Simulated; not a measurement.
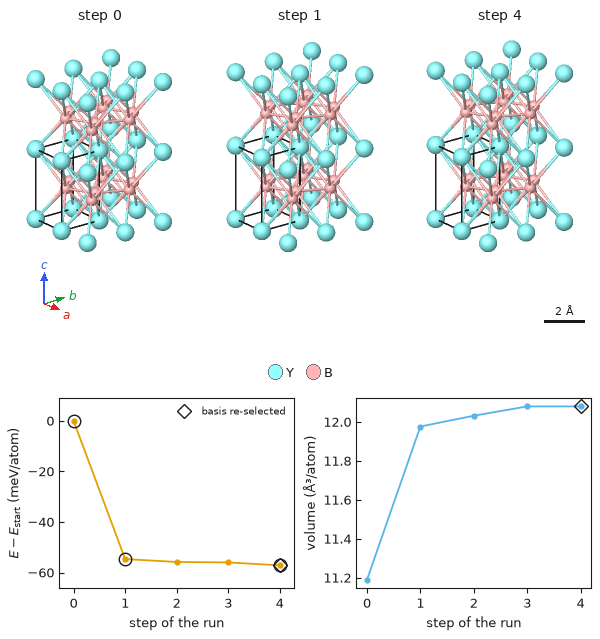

Frames of a relaxation of a crystal of YB$_{2}$ (a generated structure, set up in P6/mmm) (coarse preliminary run), marked on the history of the run. Style: ball-and-stick. Shown: the cell of the calculation, repeated 2 × 2 × 2 with one cell outlined, slightly off an axis.

Case: Zr → Y on all its sites, cell and atoms relaxed.

These are results of DFT PBE, scalar-relativistic, plane waves, PAW, not measurements.

Input file:
```yaml
crystal:
  lattice:
    - [3.2615833613, 0.0, 0.0]
    - [-1.6307916807, 2.8246140475, 0.0]
    - [0.0, 0.0, 3.6438227408]
  atoms:
    - { symbol: "Y", position: [0.0, 0.0, 0.0] }
    - { symbol: B, position: [0.3333333333, 0.6666666667, 0.5] }
    - { symbol: B, position: [0.6666666667, 0.3333333333, 0.5] }
basis:
  ecutwfc: 420
kpoints:
  mp_grid: { grid: [9, 9, 6] }
hamiltonian:
  xc: pbe
scf:
  occupations: { method: gaussian, width: 0.1 }
output:
  forces: true
  stress: true
  eigenvalues: true
relax:
  adjacent_minimum: "off"
  f_tol: 0.05
  max_steps: 60
  cell: { stress_tol: 0.5 }
```

Launched with:
```bash
dft run input.yaml --threads 1 --pin off --max-ram 1331MiB --backend cpu --events-out ev --progress --plain --runs-dir out
```

> Describe the path.

The energy falls by 57.1 meV per atom in 3 accepted moves (4 points after the start). All forces vanish by symmetry, so only the cell relaxes. The pressure goes from 15.20 to 0.17 GPa. At 1 point the geometry stayed and the basis and grid were re-selected for the new cell (energy shift of 1.2 meV per atom at most each time). No atom moves by more than 0.005 Å relative to the cell. Cell: a = b 3.262 → 3.291 Å (+0.9 %), c 3.644 → 3.863 Å (+6.0 %). Volume +8.0 %. Near-neighbour distances that change, for instance: Y1–B2 2.620 → 2.710 Å, Y1–Y1 3.262 → 3.291 Å, B2–B3 1.883 → 1.900 Å. The space group stays P6/mmm (No. 191). The run took about 13 core-seconds on a shared host. Energy changes below include the shifts from bases selected anew. From step 0 to 1: volume +7.0 %, energy −54.6 meV per atom. From step 1 to 4: volume +0.9 %, energy −2.5 meV per atom.
